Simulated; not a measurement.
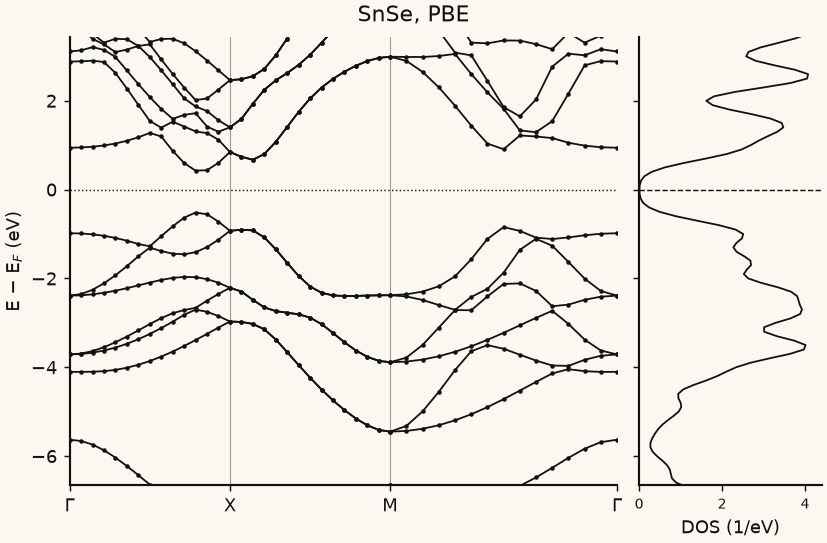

Band structure and density of states. Energies are counted from the Fermi level. The DOS curve is built from the levels of the k mesh with Gaussians 0.55 eV wide, which also blur the band edges; ripples of that width can come from the mesh.

Input of the run:

```yaml
crystal:
  lattice:
    - [4.2853274191, 0.0, 0.0]
    - [0.0, 4.2853274191, 0.0]
    - [0.0, 0.0, 10.99069213]
  atoms:
    - { symbol: Sn, position: [0.0, 0.5, 0.62777089] }
    - { symbol: Sn, position: [0.5, 0.0, 0.37222911] }
    - { symbol: Se, position: [0.0, 0.5, 0.38396051] }
    - { symbol: Se, position: [0.5, 0.0, 0.61603949] }
hamiltonian:
  xc: pbe
  pseudopotentials: { kind: paw }
kpoints:
  mp_grid: { grid: [6, 6, 3] }
  band_path:
    path:
      - [[0.0, 0.0, 0.0], [0.0, 0.5, 0.0], [0.5, 0.5, 0.0], [0.0, 0.0, 0.0], [0.0, 0.0, 0.5], [0.0, 0.5, 0.5], [0.5, 0.5, 0.5], [0.0, 0.0, 0.5]]
      - [[0.0, 0.5, 0.0], [0.0, 0.5, 0.5]]
      - [[0.5, 0.5, 0.0], [0.5, 0.5, 0.5]]
    npoints: 14
scf:
  occupations: { method: fermi_dirac, width: 0.05 }
  n_extra_bands: 10
output:
  forces: true
  stress: true
  eigenvalues: true
  fatbands: false
  write_density: true
  write_potential: true
  elf: true
  volumetric_format: npy
```

System: a single layer of SnSe, 4 atoms in the cell.

PBE, built-in PAW, no spin polarisation, no spin-orbit coupling, 6×6×3 k mesh, 420 eV cutoff.

> What does the band structure say about the gap?

The material is gapped. The gap along this path is 0.94 eV and direct: both edges lie between Γ and X.

> How much do the top valence band and the lowest conduction band disperse along the path?

The top valence band spans 1.9 eV and the lowest conduction band 2.6 eV.

> What are the direct gaps at Γ, M and X?

The direct gaps are 1.92 eV at Γ, 5.37 eV at M and 1.77 eV at X.

Spin-orbit coupling is left out, which matters for Sn and Se. LDA, GGA and most meta-GGA functionals understate gaps.

Time and hardware: a run of the PBE band structure behind this (4 atoms in its input) took 24 s of wall time on one thread of Intel Xeon at 2.3 GHz, with a peak memory of 0.79 GiB. Launch command: `dft run input.yaml --threads 1 --pin off --max-ram 3584MiB --backend cpu --events-out ev --progress --plain --runs-dir out`. The host was shared, and the program was a development build.
